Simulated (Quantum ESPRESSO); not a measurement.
BaTiO3: electronic dielectric constant by level of theory

**What was measured.** The electronic dielectric constant of BaTiO3 (P4mm) is reported as 5.3 (arxiv:1309.1245). The runs below try to reproduce it.

```cif
data_structure
_symmetry_space_group_name_H-M 'P4mm'
_symmetry_Int_Tables_number 99
_cell_length_a 3.9998
_cell_length_b 3.9998
_cell_length_c 4.0180
_cell_angle_alpha 90.000
_cell_angle_beta 90.000
_cell_angle_gamma 90.000
_cell_volume 64.28
loop_
_atom_site_label
_atom_site_type_symbol
_atom_site_symmetry_multiplicity
_atom_site_Wyckoff_symbol
_atom_site_fract_x
_atom_site_fract_y
_atom_site_fract_z
_atom_site_occupancy
Ba1 Ba 1 a 0.00000 0.00000 0.00000 1
Ti1 Ti 1 b 0.50000 0.50000 0.49000 1
O1 O 2 c 0.00000 0.50000 0.51700 1
O2 O 1 b 0.50000 0.50000 0.01900 1
```

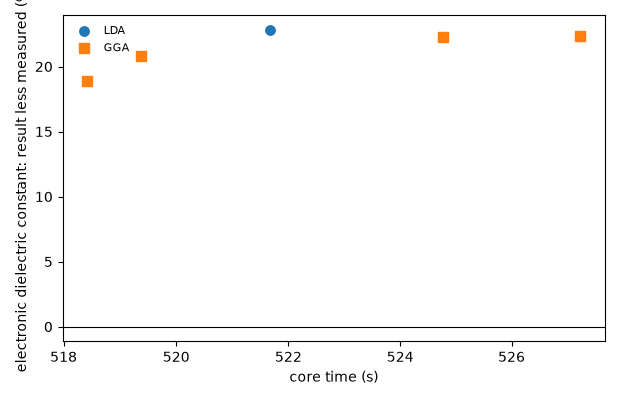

Miss against cost for the timed runs; open symbols mark coarse meshes.

```tsv
rung	level	program and potentials	cutoff (eV)	k mesh	core time	chip	electronic dielectric constant	miss	notes
GGA	BLYP	Quantum ESPRESSO, GBRV 1.5 PBE	612	6 × 6 × 6, shifted	8.6 min	Arm Neoverse V2	6.30	+18.9 %	potentials made for PBE
GGA	PBE	Quantum ESPRESSO, GBRV 1.5 PBE	612	6 × 6 × 6, shifted	8.7 min	Arm Neoverse V2	6.40	+20.8 %	-
LDA	LDA	Quantum ESPRESSO, GBRV 1.5 LDA	612	6 × 6 × 6, shifted	8.7 min	Arm Neoverse V2	6.51	+22.8 %	-
GGA	WC	Quantum ESPRESSO, GBRV 1.5 PBE	612	6 × 6 × 6, shifted	8.7 min	Arm Neoverse V2	6.48	+22.3 %	potentials made for PBE
GGA	PBEsol	Quantum ESPRESSO, GBRV 1.5 PBEsol	612	6 × 6 × 6, shifted	8.8 min	Arm Neoverse V2	6.48	+22.3 %	-
```

Times are single runs on shared hosts, so they are rough; meshes, cutoffs and the tasks' sizes weigh on the time. Task: dielectric tensor. All rows: no spin polarisation. The cell comes from a database and isn't always the measured one. All levels ran on this one cell, unrelaxed unless noted. Meshes are those of the run's cell of 5 atoms unless a note names another. Misses use the values as printed. Runs on faulty files, with rough fits or with known faults for this quantity aren't shown. No row holds spin-orbit coupling.

By rung: LDA 6.51; GGA 6.30 to 6.48. Measured: 5.3 (arxiv:1309.1245). Closest is BLYP (+18.9 %), and PBE misses by +20.8 % on plain settings. The runs are for a static lattice, while measurements hold temperature and zero-point motion.

Quantum ESPRESSO was version 7.5.
